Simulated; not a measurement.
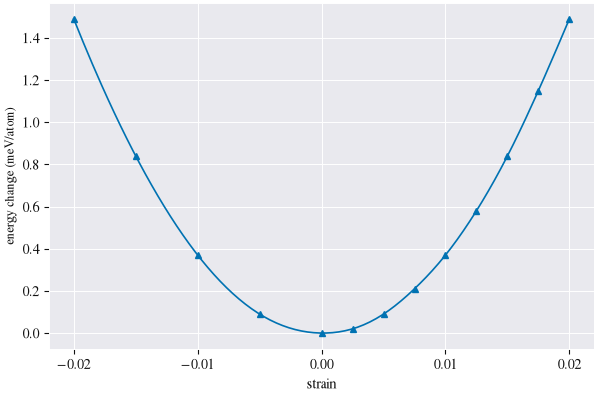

The picture above shows the energy change against strain for ZnS, space group P6_3mc (No. 186).

The given structure:
```
CELL_PARAMETERS angstrom
3.81100 0.00000 0.00000
-1.90550 3.30042 0.00000
0.00000 0.00000 6.23400
ATOMIC_POSITIONS crystal
Zn 0.33333 0.66667 0.00000
Zn 0.66667 0.33333 0.50000
S 0.33333 0.66667 0.38500
S 0.66667 0.33333 0.88500
```

How it was computed, with an electronic-structure code: homogeneous strain of a crystal along one Voigt pattern with engineering shear, fractional coordinates fixed, by plane-wave density functional theory with PAW datasets, free energies less that of the undisturbed cell, pressure positive in compression; scalar-relativistic. Level: r2SCAN, no spin polarisation.

wave cutoff 500 eV; k mesh 6×6×4; occupations Gaussian; smearing width 0.05 eV; k shift (0, 0, 0) (mesh steps); start as given; strain pattern (0, 0, 0, 0, 0, 1) (xx yy zz yz xz xy with engineering shear).

The points at strain −0.015, −0.005, 0.01 and 0.02 follow from computed ones by symmetry.

From this curve and the settings, what does the calculation give for the tensile stress summed over the strain pattern, pressure and gap on the k mesh at the same points?

The tensile stress summed over the strain pattern rises from −1.215 GPa at strain −0.0200 to 1.215 GPa at 0.0200, and changes sign near 0.0000. The pressure goes from 0.159 GPa at strain −0.0200 to 0.159 GPa at 0.0200, not monotonically, with a low of 0.127 GPa at 0.0000. The gap on the k mesh stays open and runs from 2.785 eV at strain −0.0200 to 2.785 eV at 0.0200, with its largest value, 2.817 eV, at 0.0000.

```json
{"strain": "-0.0200", "tensile stress summed over the strain pattern (GPa)": "-1.215", "pressure (GPa)": "0.159", "gap on the k mesh (eV)": "2.785"}
{"strain": "-0.0150", "tensile stress summed over the strain pattern (GPa)": "-0.911", "pressure (GPa)": "0.145", "gap on the k mesh (eV)": "2.796"}
{"strain": "-0.0100", "tensile stress summed over the strain pattern (GPa)": "-0.607", "pressure (GPa)": "0.135", "gap on the k mesh (eV)": "2.806"}
{"strain": "-0.0050", "tensile stress summed over the strain pattern (GPa)": "-0.304", "pressure (GPa)": "0.129", "gap on the k mesh (eV)": "2.816"}
{"strain": "0.0000", "tensile stress summed over the strain pattern (GPa)": "0.000", "pressure (GPa)": "0.127", "gap on the k mesh (eV)": "2.817"}
{"strain": "0.0025", "tensile stress summed over the strain pattern (GPa)": "0.152", "pressure (GPa)": "0.127", "gap on the k mesh (eV)": "2.817"}
{"strain": "0.0050", "tensile stress summed over the strain pattern (GPa)": "0.304", "pressure (GPa)": "0.129", "gap on the k mesh (eV)": "2.816"}
{"strain": "0.0075", "tensile stress summed over the strain pattern (GPa)": "0.455", "pressure (GPa)": "0.131", "gap on the k mesh (eV)": "2.811"}
{"strain": "0.0100", "tensile stress summed over the strain pattern (GPa)": "0.607", "pressure (GPa)": "0.135", "gap on the k mesh (eV)": "2.806"}
{"strain": "0.0125", "tensile stress summed over the strain pattern (GPa)": "0.759", "pressure (GPa)": "0.139", "gap on the k mesh (eV)": "2.801"}
{"strain": "0.0150", "tensile stress summed over the strain pattern (GPa)": "0.911", "pressure (GPa)": "0.145", "gap on the k mesh (eV)": "2.796"}
{"strain": "0.0175", "tensile stress summed over the strain pattern (GPa)": "1.063", "pressure (GPa)": "0.151", "gap on the k mesh (eV)": "2.791"}
{"strain": "0.0200", "tensile stress summed over the strain pattern (GPa)": "1.215", "pressure (GPa)": "0.159", "gap on the k mesh (eV)": "2.785"}
```

Caveats: reference crystal is not relaxed.

Run times: 9 of the runs behind this (r2SCAN single point; inputs of 4 atoms) took 9.6 to 98 s of wall time each (median 82 s), on one thread of AMD EPYC (Zen 3) or Arm Neoverse V2. Launch command: `dft run input.yaml --threads 1 --pin off --max-ram 2560MiB --backend cpu --events-out ev --progress --plain --runs-dir out`. The hosts were shared with other jobs. The program was a development build.
